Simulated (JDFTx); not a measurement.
**Run report: Sr$_{2}$SnO$_{4}$, geometry relaxation (part 3 of 3)**

Continued. System: Sr$_{2}$SnO$_{4}$ (7 atoms in the cell). Method: Kohn-Sham DFT of a periodic cell, PBEsol, PseudoDojo-SR-PBEsol-0.4.1-standard, no spin polarisation (JDFTx 1.7.0 (patched build)); cutoff 1142.88 eV, 4×4×4 k-mesh, fermi-dirac of 0.05 eV. The structure derives from an entry of the Crystallography Open Database.

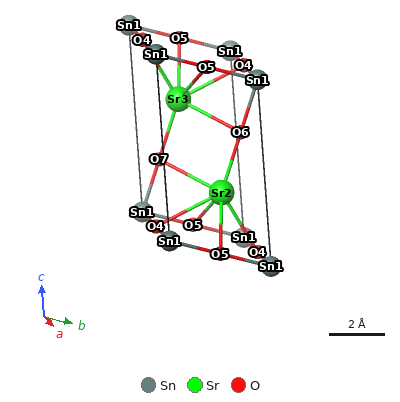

Figure 1. The geometry at step 5 of the log (ball-and-stick view of the reduced cell, seen slightly off an axis; atoms are numbered from 1 in the order of the input).

Output, continued:
```
-------- Electronic minimization -----------
Will mix electronic density at each iteration.
	FillingsUpdate:  mu: +0.369860415  nElectrons: 58.000000
	FillingsUpdate:  mu: +0.370269885  nElectrons: 58.000000
SCF: Cycle:  0   F: -193.902803142995339   dF: -1.689e-07   |Residual|: 8.088e-04   |deigs|: 1.994e-06
	FillingsUpdate:  mu: +0.370339747  nElectrons: 58.000000
SCF: Cycle:  1   F: -193.902804282939258   dF: -1.140e-06   |Residual|: 1.945e-04   |deigs|: 8.212e-05
	FillingsUpdate:  mu: +0.370330577  nElectrons: 58.000000
[... 4 further cycles ...]
SCF: Cycle:  6   F: -193.902804406884428   dF: -3.018e-10   |Residual|: 4.023e-06   |deigs|: 1.730e-06
	FillingsUpdate:  mu: +0.370314992  nElectrons: 58.000000
SCF: Cycle:  7   F: -193.902804406957841   dF: -7.341e-11   |Residual|: 1.631e-06   |deigs|: 8.199e-07
SCF: Converged (|Delta E|<1.000000e-09 for 2 iters).

Setting wave functions to eigenvectors of Hamiltonian
# Lattice vectors:
R =
[     -3.84147      3.84147      3.84147  ]
[      3.84147     -3.84147      3.84147  ]
[      11.8259      11.8259     -11.8259  ]
unit cell volume = 698.054

# Strain tensor in Cartesian coordinates:
[    0.0070948            0            0  ]
[            0    0.0070948            0  ]
[            0            0  -0.00112089  ]

# Stress tensor in Cartesian coordinates [Eh/a0^3]:
[ -2.69816e-07            0            0  ]
[            0 -2.69816e-07            0  ]
[            0            0  5.57342e-07  ]

# Ionic positions in lattice coordinates:
ion Sn   0.000000000000000  -0.000000000000000   0.000000000000000 1
ion Sr   0.645951451938717   0.645951451938717   0.000000000000000 1
ion Sr   0.354048548061283   0.354048548061283  -0.000000000000000 1
ion O   0.500000000000000  -0.000000000000000   0.500000000000000 1
ion O   0.000000000000000   0.500000000000000   0.500000000000000 1
ion O   0.835104206833144   0.835104206833144  -0.000000000000000 1
ion O   0.164895793166856   0.164895793166856  -0.000000000000000 1

# Forces in Cartesian coordinates:
force Sn   0.000000000000000   0.000000000000000   0.000000000000000 1
force Sr   0.000000000000001  -0.000000000000002  -0.000050619023631 1
force Sr   0.000000000000000   0.000000000000000   0.000050619023632 1
force O   0.000000000000000  -0.000000000000000  -0.000000000000000 1
force O  -0.000000000000000   0.000000000000000   0.000000000000000 1
force O   0.000000000000001  -0.000000000000000  -0.000104966628130 1
force O   0.000000000000001  -0.000000000000001   0.000104966628130 1

# Energy components:
   Eewald =     -144.1667284465453349
       EH =       51.1870163753748244
     Eloc =     -152.6002781667512238
      Enl =      -22.7572966501768335
      Exc =      -55.2420742986497757
 Exc_core =       19.3690550225257070
       KE =      110.3075017572647738
-------------------------------------
     Etot =     -193.9028044069578414
       TS =        0.0000000000000035
-------------------------------------
        F =     -193.9028044069578414

LatticeMinimize: Iter:   8  F: -193.902804406957841  |grad|_K:  1.732e-04  alpha:  1.000e+00  linmin:  1.452e-01

#--- Lowdin population analysis ---
# oxidation-state Sn +1.456
# oxidation-state Sr +1.728 +1.728
# oxidation-state O -0.997 -0.997 -1.115 -1.115

-------- Electronic minimization -----------
Will mix electronic density at each iteration.
	FillingsUpdate:  mu: +0.370314992  nElectrons: 58.000000
	FillingsUpdate:  mu: +0.370356240  nElectrons: 58.000000
SCF: Cycle:  0   F: -193.902804403315400   dF: -2.152e-07   |Residual|: 2.555e-04   |deigs|: 9.400e-07
	FillingsUpdate:  mu: +0.370373447  nElectrons: 58.000000
SCF: Cycle:  1   F: -193.902804489122559   dF: -8.581e-08   |Residual|: 9.133e-05   |deigs|: 1.562e-05
	FillingsUpdate:  mu: +0.370379704  nElectrons: 58.000000
[... 3 further cycles ...]
SCF: Cycle:  5   F: -193.902804525674128   dF: -1.970e-10   |Residual|: 3.201e-06   |deigs|: 1.169e-06
	FillingsUpdate:  mu: +0.370384017  nElectrons: 58.000000
SCF: Cycle:  6   F: -193.902804525705278   dF: -3.115e-11   |Residual|: 1.386e-06   |deigs|: 5.920e-07
SCF: Converged (|Delta E|<1.000000e-09 for 2 iters).

Setting wave functions to eigenvectors of Hamiltonian
# Lattice vectors:
R =
[     -3.84157      3.84157      3.84157  ]
[      3.84157     -3.84157      3.84157  ]
[      11.8239      11.8239     -11.8239  ]
unit cell volume = 697.975

# Strain tensor in Cartesian coordinates:
[   0.00712012            0            0  ]
[            0   0.00712012            0  ]
[            0            0  -0.00128352  ]

# Stress tensor in Cartesian coordinates [Eh/a0^3]:
[ -4.76265e-07            0            0  ]
[            0 -4.76265e-07            0  ]
[            0            0 -4.42213e-07  ]

# Ionic positions in lattice coordinates:
ion Sn   0.000000000000000  -0.000000000000000   0.000000000000000 1
ion Sr   0.645937622327643   0.645937622327643   0.000000000000000 1
ion Sr   0.354062377672357   0.354062377672357  -0.000000000000000 1
ion O   0.500000000000000  -0.000000000000000   0.500000000000000 1
ion O   0.000000000000000   0.500000000000000   0.500000000000000 1
ion O   0.835085967199631   0.835085967199631  -0.000000000000000 1
ion O   0.164914032800369   0.164914032800369  -0.000000000000000 1

# Forces in Cartesian coordinates:
force Sn   0.000000000000000   0.000000000000000   0.000000000000000 1
force Sr  -0.000000000000001   0.000000000000001  -0.000032380063651 1
force Sr  -0.000000000000001   0.000000000000000   0.000032380063651 1
force O  -0.000000000000000  -0.000000000000000   0.000000000000000 1
force O  -0.000000000000000  -0.000000000000000  -0.000000000000000 1
force O   0.000000000000000   0.000000000000000  -0.000063812065399 1
force O   0.000000000000001   0.000000000000001   0.000063812065399 1

# Energy components:
   Eewald =     -144.1754105591770667
       EH =       51.1811686408489024
     Eloc =     -152.5861797275807135
      Enl =      -22.7573112432490809
      Exc =      -55.2423105716393295
 Exc_core =       19.3690550214945993
       KE =      110.3081839135974320
-------------------------------------
     Etot =     -193.9028045257052781
       TS =        0.0000000000000035
-------------------------------------
        F =     -193.9028045257052781

LatticeMinimize: Iter:   9  F: -193.902804525705278  |grad|_K:  1.196e-04  alpha:  1.000e+00  linmin: -9.537e-02
LatticeMinimize: Converged (|Delta F|<1.000000e-06 for 2 iters).

#--- Lowdin population analysis ---
# oxidation-state Sn +1.456
# oxidation-state Sr +1.728 +1.728
# oxidation-state O -0.997 -0.997 -1.115 -1.115

Dumping 'run.eigStats' ...
	eMin: -0.876877 at state 0 ( [ +0.000000 +0.000000 +0.000000 ] spin 0 )
	HOMO: +0.317984 at state 2 ( [ +0.000000 +0.000000 +0.500000 ] spin 0 )
	mu  : +0.370384
	LUMO: +0.420951 at state 0 ( [ +0.000000 +0.000000 +0.000000 ] spin 0 )
	eMax: +0.662940 at state 7 ( [ +0.250000 +0.250000 +0.250000 ] spin 0 )
	HOMO-LUMO gap: +0.102967
	Optical gap  : +0.116780 at state 0 ( [ +0.000000 +0.000000 +0.000000 ] spin 0 )
Done!
```

Trajectory as extended XYZ (Å, eV, eV/Å), 10 frames, from step=0 to step=9:
```
7
Lattice="-2.0185 2.0185 6.2650 2.0185 -2.0185 6.2650 2.0185 2.0185 -6.2650" Properties=species:S:1:pos:R:3:forces:R:3 step=0 energy=-5275.83850
Sn    0.0000    0.0000    0.0000    0.0000   0.0000   0.0000
Sr    0.0000    0.0000    8.1069    0.0000   0.0000  -0.3469
Sr    0.0000    0.0000    4.4231    0.0000   0.0000   0.3469
O     0.0000    2.0185    0.0000    0.0000   0.0000   0.0000
O     2.0185    0.0000    0.0000    0.0000   0.0000   0.0000
O     0.0000    0.0000   10.6129    0.0000   0.0000  -3.7244
O     0.0000    0.0000    1.9171    0.0000   0.0000   3.7244
7
Lattice="-2.0206 2.0206 6.2903 2.0206 -2.0206 6.2903 2.0206 2.0206 -6.2903" Properties=species:S:1:pos:R:3:forces:R:3 step=1 energy=-5276.10635
Sn    0.0000    0.0000    0.0000    0.0000   0.0000   0.0000
Sr    0.0000    0.0000    8.1361    0.0000   0.0000  -0.2089
Sr    0.0000    0.0000    4.4446    0.0000   0.0000   0.2089
O     0.0000    2.0206    0.0000    0.0000   0.0000   0.0000
O     2.0206    0.0000    0.0000    0.0000   0.0000   0.0000
O     0.0000    0.0000   10.6173    0.0000   0.0000  -2.4435
O     0.0000    0.0000    1.9633    0.0000   0.0000   2.4435
7
Lattice="-2.0237 2.0237 6.3105 2.0237 -2.0237 6.3105 2.0237 2.0237 -6.3105" Properties=species:S:1:pos:R:3:forces:R:3 step=2 energy=-5276.30317
Sn    0.0000    0.0000    0.0000    0.0000   0.0000   0.0000
Sr    0.0000    0.0000    8.1584    0.0000   0.0000  -0.0556
Sr    0.0000    0.0000    4.4626    0.0000   0.0000   0.0556
O     0.0000    2.0237    0.0000    0.0000   0.0000   0.0000
O     2.0237    0.0000    0.0000    0.0000   0.0000   0.0000
O     0.0000    0.0000   10.5983    0.0000   0.0000  -1.0666
O     0.0000    0.0000    2.0227    0.0000   0.0000   1.0666
7
Lattice="-2.0261 2.0261 6.3075 2.0261 -2.0261 6.3075 2.0261 2.0261 -6.3075" Properties=species:S:1:pos:R:3:forces:R:3 step=3 energy=-5276.35510
Sn    0.0000    0.0000    0.0000    0.0000   0.0000   0.0000
Sr    0.0000    0.0000    8.1540    0.0000   0.0000  -0.0078
Sr    0.0000    0.0000    4.4609    0.0000   0.0000   0.0078
O     0.0000    2.0261    0.0000    0.0000   0.0000   0.0000
O     2.0261    0.0000    0.0000    0.0000   0.0000   0.0000
O     0.0000    0.0000   10.5555    0.0000   0.0000  -0.2968
O     0.0000    0.0000    2.0594    0.0000   0.0000   0.2968
7
Lattice="-2.0275 2.0275 6.2935 2.0275 -2.0275 6.2935 2.0275 2.0275 -6.2935" Properties=species:S:1:pos:R:3:forces:R:3 step=4 energy=-5276.36156
Sn    0.0000    0.0000    0.0000    0.0000   0.0000   0.0000
Sr    0.0000    0.0000    8.1361    0.0000   0.0000  -0.0208
Sr    0.0000    0.0000    4.4508    0.0000   0.0000   0.0208
O     0.0000    2.0275    0.0000    0.0000   0.0000   0.0000
O     2.0275    0.0000    0.0000    0.0000   0.0000   0.0000
O     0.0000    0.0000   10.5175    0.0000   0.0000  -0.0491
O     0.0000    0.0000    2.0694    0.0000   0.0000   0.0491
7
Lattice="-2.0287 2.0287 6.2810 2.0287 -2.0287 6.2810 2.0287 2.0287 -6.2810" Properties=species:S:1:pos:R:3:forces:R:3 step=5 energy=-5276.36292
Sn    0.0000    0.0000    0.0000    0.0000   0.0000   0.0000
Sr    0.0000    0.0000    8.1188    0.0000   0.0000  -0.0190
Sr    0.0000    0.0000    4.4432    0.0000   0.0000   0.0190
O     0.0000    2.0287    0.0000    0.0000   0.0000   0.0000
O     2.0287    0.0000    0.0000    0.0000   0.0000   0.0000
O     0.0000    0.0000   10.4937    0.0000   0.0000  -0.0196
O     0.0000    0.0000    2.0683    0.0000   0.0000   0.0196
7
Lattice="-2.0316 2.0316 6.2638 2.0316 -2.0316 6.2638 2.0316 2.0316 -6.2638" Properties=species:S:1:pos:R:3:forces:R:3 step=6 energy=-5276.36396
Sn    0.0000    0.0000    0.0000    0.0000   0.0000   0.0000
Sr    0.0000    0.0000    8.0933    0.0000   0.0000  -0.0051
Sr    0.0000    0.0000    4.4344    0.0000   0.0000   0.0051
O     0.0000    2.0316    0.0000    0.0000   0.0000   0.0000
O     2.0316    0.0000    0.0000    0.0000   0.0000   0.0000
O     0.0000    0.0000   10.4636    0.0000   0.0000  -0.0276
O     0.0000    0.0000    2.0640    0.0000   0.0000   0.0276
7
Lattice="-2.0332 2.0332 6.2600 2.0332 -2.0332 6.2600 2.0332 2.0332 -6.2600" Properties=species:S:1:pos:R:3:forces:R:3 step=7 energy=-5276.36408
Sn    0.0000    0.0000    0.0000    0.0000   0.0000   0.0000
Sr    0.0000    0.0000    8.0868    0.0000   0.0000   0.0044
Sr    0.0000    0.0000    4.4331    0.0000   0.0000  -0.0044
O     0.0000    2.0332    0.0000    0.0000   0.0000   0.0000
O     2.0332    0.0000    0.0000    0.0000   0.0000   0.0000
O     0.0000    0.0000   10.4553    0.0000   0.0000   0.0034
O     0.0000    0.0000    2.0647    0.0000   0.0000  -0.0034
7
Lattice="-2.0328 2.0328 6.2580 2.0328 -2.0328 6.2580 2.0328 2.0328 -6.2580" Properties=species:S:1:pos:R:3:forces:R:3 step=8 energy=-5276.36410
Sn    0.0000    0.0000    0.0000    0.0000   0.0000   0.0000
Sr    0.0000    0.0000    8.0847    0.0000   0.0000  -0.0026
Sr    0.0000    0.0000    4.4313    0.0000   0.0000   0.0026
O     0.0000    2.0328    0.0000    0.0000   0.0000   0.0000
O     2.0328    0.0000    0.0000    0.0000   0.0000   0.0000
O     0.0000    0.0000   10.4522    0.0000   0.0000  -0.0054
O     0.0000    0.0000    2.0638    0.0000   0.0000   0.0054
7
Lattice="-2.0329 2.0329 6.2569 2.0329 -2.0329 6.2569 2.0329 2.0329 -6.2569" Properties=species:S:1:pos:R:3:forces:R:3 step=9 energy=-5276.36411
Sn    0.0000    0.0000    0.0000    0.0000   0.0000   0.0000
Sr    0.0000    0.0000    8.0832    0.0000   0.0000  -0.0017
Sr    0.0000    0.0000    4.4307    0.0000   0.0000   0.0017
O     0.0000    2.0329    0.0000    0.0000   0.0000   0.0000
O     2.0329    0.0000    0.0000    0.0000   0.0000   0.0000
O     0.0000    0.0000   10.4502    0.0000   0.0000  -0.0033
O     0.0000    0.0000    2.0637    0.0000   0.0000   0.0033
```

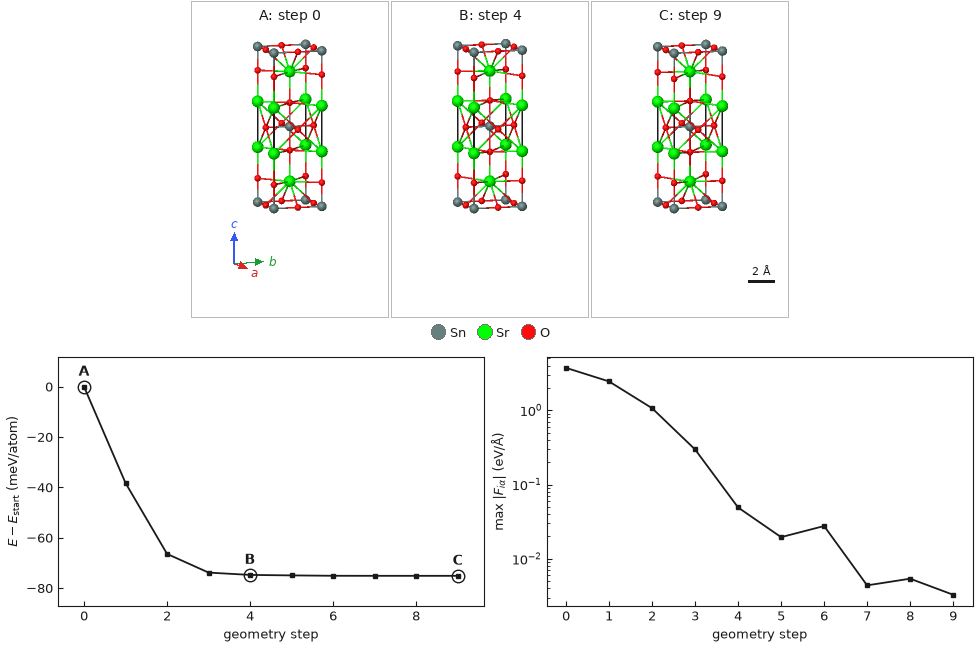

Figure 2. Frames of the relaxation (ball-and-stick view of the cell 2 times as large as that of the calculation, set on its symmetry axes, seen slightly off an axis) above the curves, on which the letters mark them (steps are counted from 0).

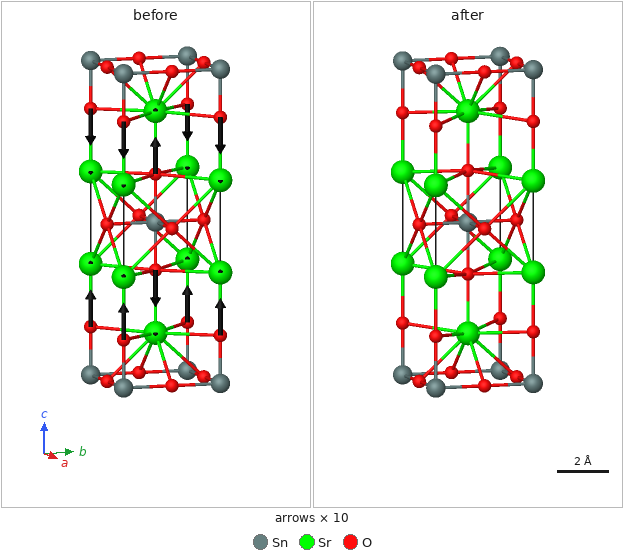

Figure 3. Before (left) and after (right) the relaxation, at one scale (ball-and-stick view of the cell 2 times as large as that of the calculation, set on its symmetry axes, seen slightly off an axis). The black arrows give the displacements (without the part carried along by the change of the cell), magnified 10 times. The largest moves relative to the cell, 0.15 Å, are those of O6 and O7. By element the largest moves are O 0.15 Å, Sr 0.01 Å. Sn stays in place. The drawn cell changes as follows: a = b 4.037 → 4.066 Å (+0.7 %), c 12.530 → 12.514 Å (−0.1 %); the volume changes by +1.3 %. Among the contacts that change: Sn1–O6 1.917 → 2.064 Å, Sr2–O6 2.506 → 2.367 Å, Sr2–O7 2.856 → 2.885 Å, Sn1–O4 2.018 → 2.033 Å. Among the angles that change: Sr3–O6–Sr3 177.0° → 170.6°, Sr2–O6–Sr3 91.5° → 94.7°, Sn1–O6–Sr3 88.5° → 85.3°. The space group stays I4/mmm (No. 139). The energy falls by 75.1 meV per atom in 9 geometry steps. The largest force component goes from 3.7 to 0.0033 eV/Å. (Atoms are counted from 1 in the order of the input.)

This output came from the following input.

The input:
```
include Sr2SnO4.lattice
coords-type Lattice
include Sr2SnO4.ionpos

ion-species pseudo/Sn.upf
ion-species pseudo/Sr.upf
ion-species pseudo/O.upf
elec-cutoff 42 336
elec-ex-corr gga-PBEsol
kpoint-folding 4 4 4
elec-smearing Fermi 0.0018374661
elec-n-bands 38
electronic-SCF nIterations 100 energyDiffThreshold 1e-09
electronic-minimize nIterations 30 energyDiffThreshold 1e-7
forces-output-coords Cartesian
lattice-minimize nIterations 40 energyDiffThreshold 1e-6

dump-name run.$VAR
dump End Ecomponents EigStats BandEigs Kpoints Forces Stress ElecDensity Dtot KEdensity
```

File Sr2SnO4.lattice:
```
lattice \
   -3.8144121826     3.8144121826     3.8144121826 \
    3.8144121826    -3.8144121826     3.8144121826 \
   11.8391341708    11.8391341708   -11.8391341708
```

File Sr2SnO4.ionpos:
```
ion Sn     0.0000000000     0.0000000000     0.0000000000 1
ion Sr     0.6470000000     0.6470000000     0.0000000000 1
ion Sr     0.3530000000     0.3530000000     0.0000000000 1
ion O      0.5000000000     0.0000000000     0.5000000000 1
ion O      0.0000000000     0.5000000000     0.5000000000 1
ion O      0.8470000000     0.8470000000     0.0000000000 1
ion O      0.1530000000     0.1530000000     0.0000000000 1
```

Run as:
```bash
jdftx -c 2 -i Sr2SnO4.in -o Sr2SnO4.out
```

Summary:

```json
{"quantity": "outcome", "value": "converged"}
{"quantity": "space group (tolerance 0.01 Å)", "value": "I4/mmm (139)"}
{"quantity": "electrons treated", "value": "58"}
{"quantity": "free energy", "value": "−5276.3641 eV"}
{"quantity": "gap on the k-point mesh", "value": "2.80 eV"}
{"quantity": "pressure", "value": "0.01 GPa"}
{"quantity": "final volume", "value": "103.43 Å³"}
{"quantity": "largest force (length of the vector) at the end", "value": "0.003 eV/Å"}
{"quantity": "final cell", "value": "a = 6.886 Å, b = 6.886 Å, c = 6.886 Å, α = 145.66°, β = 145.66°, γ = 49.36°"}
{"quantity": "hardware", "value": "2 threads of Arm Neoverse V1, 24 GiB of memory available, shared host"}
{"quantity": "wall time", "value": "39 min (CPU time 76 min)"}
{"quantity": "peak memory", "value": "0.56 GiB"}
```

Points of doubt noted for this run: coarse mesh.
